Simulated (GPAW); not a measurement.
System: CO₂, space group I-42d (No. 122).

Input file:
```
from ase import Atoms
from ase.eos import EquationOfState
from ase.io import Trajectory
from ase.units import GPa
from ase.parallel import parprint
from gpaw import GPAW, PW

atoms = Atoms(['O', 'O', 'O', 'O', 'C', 'C'],
              cell=[[-1.974727, 1.974727, 3.014058],
                    [1.974727, -1.974727, 3.014058],
                    [1.974727, 1.974727, -3.014058]],
              scaled_positions=[[0.875, 0.959798, 0.584798],
                                [0.375, 0.290202, 0.415202],
                                [0.040202, 0.625, 0.915202],
                                [0.709798, 0.125, 0.084798],
                                [0.0, 0.0, 0.0],
                                [0.75, 0.25, 0.5]],
              pbc=True)

traj = Trajectory('eos.traj', 'w')
volumes, energies = [], []
for x in [0.94, 0.96, 0.98, 1.0, 1.02, 1.04, 1.06]:
    a = atoms.copy()
    a.set_cell(atoms.cell * x**(1 / 3), scale_atoms=True)
    calc = GPAW(mode=PW(800),
                xc='MGGA_X_R2SCAN+MGGA_C_R2SCAN',
                kpts={'size': (6, 6, 6), 'gamma': True},
                occupations={'name': 'fermi-dirac', 'width': 0.05},
                nbands=30,
                convergence={'density': 1e-05, 'energy': 1e-05},
                maxiter=150,
                txt=f'eos-{x:.2f}.txt')
    a.calc = calc
    energies.append(a.get_potential_energy(force_consistent=True))
    volumes.append(a.get_volume())
    p = -a.get_stress()[:3].mean() / GPa
    calc.write(f'eos-{x:.2f}.gpw')
    traj.write(a)
    parprint(f'{x:.2f} {volumes[-1]:10.4f} A^3 {energies[-1]:14.6f} eV {p:9.3f} GPa', flush=True)

v0, e0, B = EquationOfState(volumes, energies, eos='birchmurnaghan').fit()
parprint(f'V0 = {v0:.4f} A^3, E0 = {e0:.6f} eV, B0 = {B / GPa:.2f} GPa')
```

Run as:
```bash
OMP_NUM_THREADS=1 mpirun -n 4 gpaw python run.py
```

Method: PAW DFT in plane waves, on a grid or in atomic orbitals, no spin polarisation; energies at scaled volumes of the given cell, shape and fractions fixed, counted from the fit's minimum, third-order Birch-Murnaghan fit (GPAW 26.7.0). Level: r2SCAN.

k mesh 6×6×6; occupations Fermi–Dirac; smearing width 0.05 eV; potentials GPAW PAW data sets (gpaw data 1.2.1); wave cutoff 800 eV; program settings basis pw.

What does the calculation give for the energy and pressure against volume? The volume takes the values 7.3655, 7.5222, 7.6789, 7.8356, 7.9924, 8.1491, 8.3058 Å³/atom.

A third-order Birch–Murnaghan fit gives V0 = 7.63 Å³/atom, B0 = 285 GPa and B′ = 4.1. The energy is 8.88 meV/atom at volume 7.3655 Å³/atom and 45.55 meV/atom at 8.3058 Å³/atom; the lowest computed point is at volume 7.6789 Å³/atom (0.25 meV/atom), and no other minimum shows. The pressure falls from 10.44 GPa at volume 7.3655 Å³/atom to −20.53 GPa at 8.3058 Å³/atom, and changes sign near 7.62 Å³/atom.

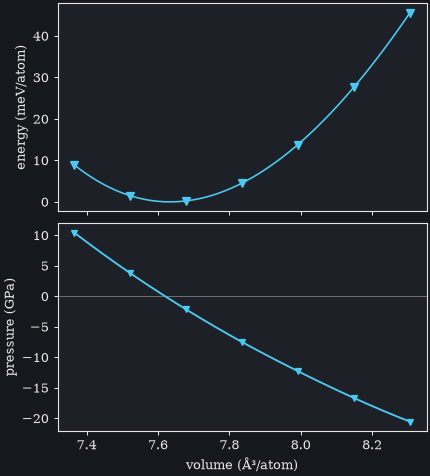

Caveats: the atomic fractions, and in a volume scan the shape, are frozen while scaling, which makes layered, chain and framework solids too stiff.

The r2SCAN equation of state behind this (6 atoms in its input) took 4.5 min of wall time on 4 MPI ranks of Arm Neoverse V2. The host was shared with other jobs, which can slow a run.
